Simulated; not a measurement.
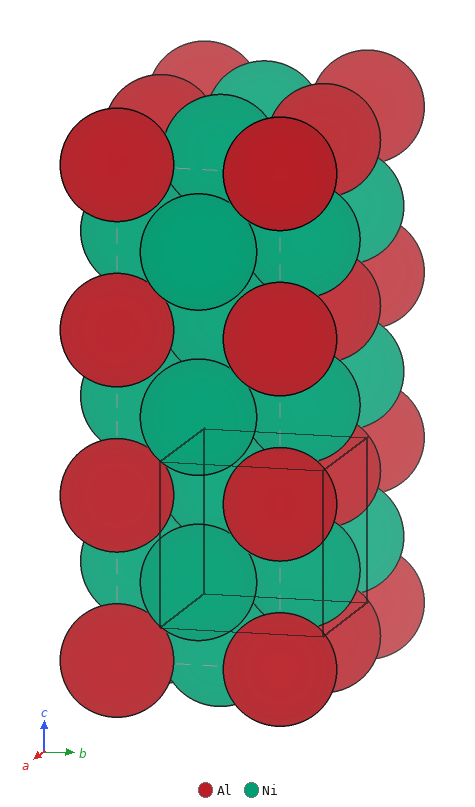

The figure gives a space-filling picture of the atoms, viewed slightly off an axis. The drawing covers 2×1×3 cells, and the solid lines enclose one conventional unit cell.

AlNi3, space group Pm-3m (No. 221), a = 3.55 Å, b = 3.55 Å, c = 3.55 Å, α = 90.00°, β = 90.00°, γ = 90.00°.

All computed values are from DFT PBEsol, scalar-relativistic, plane waves, PAW. Settings: plane waves up to 420 eV, k-grid 14×14×14, Gaussian smearing of 0.1 eV, collinear spins. The state is ferromagnetic, in a cell of 4 atoms.

> Predict the gap.

No gap: in this calculation bands cross the Fermi level.

> How far is the cell from zero pressure?

The computed pressure is -5.7 GPa (stretched: it would shrink).

The structure was taken from a structure listed in the Materials Project. Later steps of the study changed the cell or its atoms. It went into a calculation with the program.

At this level of theory the cell isn't at rest (stretched, at -6 GPa), so its distances can differ from those at equilibrium, the more so the softer the solid, and its magnetic state may change on relaxation.

The PBEsol single point behind this (4 atoms in its input) needed 21 s of wall time on one thread of Intel Xeon Platinum 8488C (Sapphire Rapids), with a peak memory of 0.59 GiB. The host was shared with other jobs. The program was a development build.
